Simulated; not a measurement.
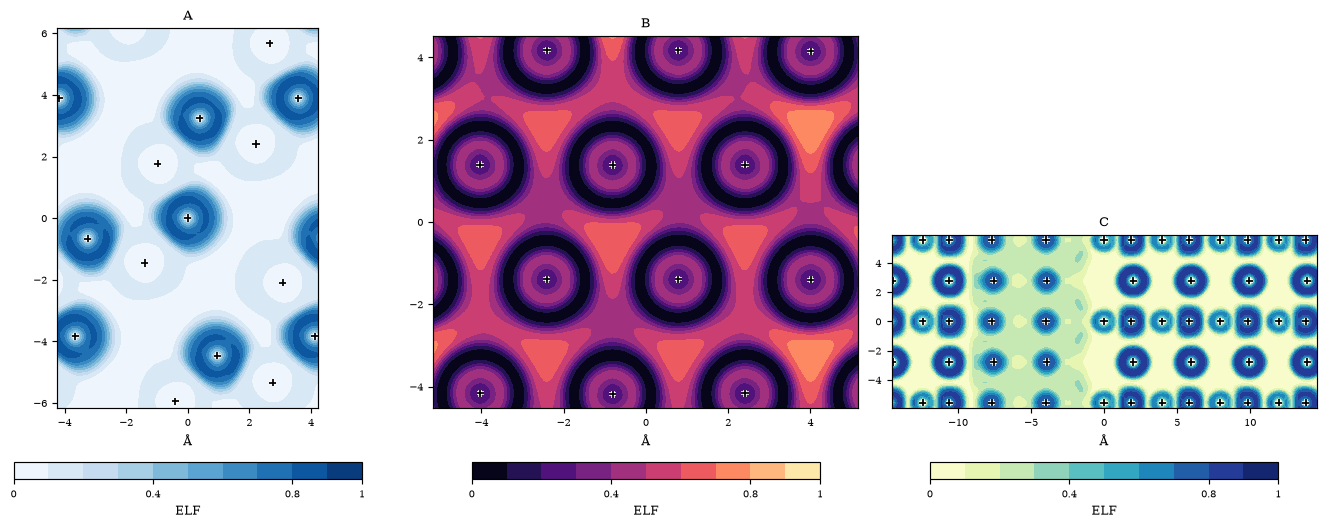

The ELF of 3 systems, each on a plane through atoms (crosses mark nuclei in the plane).

The calculation used DFT PBE, scalar-relativistic, plane waves, PAW.

System 1: Sr5Ti5Rh8O15 (interface cell), the (110) plane of the calculation cell. Computed pressure about −2 GPa in this cell; computed without spin polarisation.

```cif
data_structure
_symmetry_space_group_name_H-M 'P 1'
_symmetry_Int_Tables_number 1
_cell_length_a 3.9364
_cell_length_b 3.9364
_cell_length_c 28.3766
_cell_angle_alpha 90.000
_cell_angle_beta 90.000
_cell_angle_gamma 90.000
_cell_volume 439.71
loop_
_atom_site_label
_atom_site_type_symbol
_atom_site_fract_x
_atom_site_fract_y
_atom_site_fract_z
_atom_site_occupancy
Ti1 Ti 0.50000 0.50000 0.00910 1
O1 O 0.00000 0.50000 0.00716 1
O2 O 0.50000 0.00000 0.00716 1
Sr1 Sr 0.00000 0.00000 0.07978 1
O3 O 0.50000 0.50000 0.07502 1
Ti2 Ti 0.50000 0.50000 0.14965 1
O4 O 0.00000 0.50000 0.14504 1
O5 O 0.50000 0.00000 0.14504 1
Sr2 Sr 0.00000 0.00000 0.21958 1
O6 O 0.50000 0.50000 0.21501 1
Ti3 Ti 0.50000 0.50000 0.28988 1
O7 O 0.00000 0.50000 0.28519 1
O8 O 0.50000 0.00000 0.28519 1
Sr3 Sr 0.00000 0.00000 0.35961 1
O9 O 0.50000 0.50000 0.35518 1
Ti4 Ti 0.50000 0.50000 0.43027 1
O10 O 0.00000 0.50000 0.42551 1
O11 O 0.50000 0.00000 0.42551 1
Sr4 Sr 0.00000 0.00000 0.49922 1
O12 O 0.50000 0.50000 0.49542 1
Ti5 Ti 0.50000 0.50000 0.57191 1
O13 O 0.00000 0.50000 0.56658 1
O14 O 0.50000 0.00000 0.56658 1
Sr5 Sr 0.00000 0.00000 0.63532 1
O15 O 0.50000 0.50000 0.63639 1
Rh1 Rh 0.50000 0.50000 0.73775 1
Rh2 Rh 0.00000 0.00000 0.74263 1
Rh3 Rh 0.00000 0.50000 0.80296 1
Rh4 Rh 0.50000 0.00000 0.80296 1
Rh5 Rh 0.50000 0.50000 0.86901 1
Rh6 Rh 0.00000 0.00000 0.87034 1
Rh7 Rh 0.00000 0.50000 0.93447 1
Rh8 Rh 0.50000 0.00000 0.93447 1
```

System 2: Zn18O17 (cell with a defect), the (011̄) plane of the calculation cell. 

System 3: Mg (cell with a defect), the (111) plane of the calculation cell. 

```xyz
17
Lattice="-4.8133 2.7789 -5.1459 4.8133 2.7789 -5.1459 0.0000 -5.5579 -5.1459" Properties=species:S:1:pos:R:3 pbc="T T T"
Mg   -3.2052    1.8401   -3.8597
Mg    1.5917   -0.9232   -3.8597
Mg    0.0127    1.8557   -9.0057
Mg   -0.0037    1.8401   -3.8597
Mg   -0.0090   -3.6958   -3.8597
Mg   -1.6044   -0.9263   -8.9897
Mg    3.2088    1.8526   -3.8738
Mg    1.6135   -0.9169   -9.0057
Mg   -0.0078    3.7097  -11.5989
Mg    3.2088   -1.8617  -11.5989
Mg   -1.6044    0.9138   -6.4130
Mg    1.6123    0.9308   -6.4530
Mg   -3.2060   -1.8510  -11.5770
Mg    1.6153    0.9326  -11.5589
Mg   -0.0108   -1.8464   -6.4130
Mg   -0.0028   -1.8510  -11.5770
Mg   -1.6044    0.9231  -11.5770
```

> Match each panel to its system.

Panel A is system 2, Zn18O17: the plane holds Zn and O. Zn–O (2.02 Å): the ELF peaks at about 0.85 in the valence shell of O, 0.6 Å from its nucleus, and is about 0.25 at the midpoint: no shared electron pair shows on this line. Panel B is system 3, Mg: the plane holds Mg. Mg–Mg (3.19 Å): the ELF peaks at about 0.65 between the atoms. Panel C is system 1, Sr5Ti5Rh8O15: the plane holds Ti, Sr, O and Rh. Ti–O (1.83 Å): the ELF peaks at about 0.80 in the valence shell of O, 0.5 Å from its nucleus, and is about 0.30 at the midpoint: no localised pair shows between them.

Wall times: PBE relaxation (2 runs, 17 to 35 atoms), 27 s to 4 min each on 4 threads of Intel Xeon at 2.7 GHz; PBE cell relaxation (33 atoms), 34 min on 8 threads of AMD EPYC (Zen 3). Launch command of the longest: `dft run input.yaml --threads 8 --pin off --max-ram 20480MiB --backend cpu --events-out ev --progress --plain --runs-dir out`. The times give a sense of scale, and aren't a controlled comparison. The hosts were shared, so the times are rough. The program was a development build.
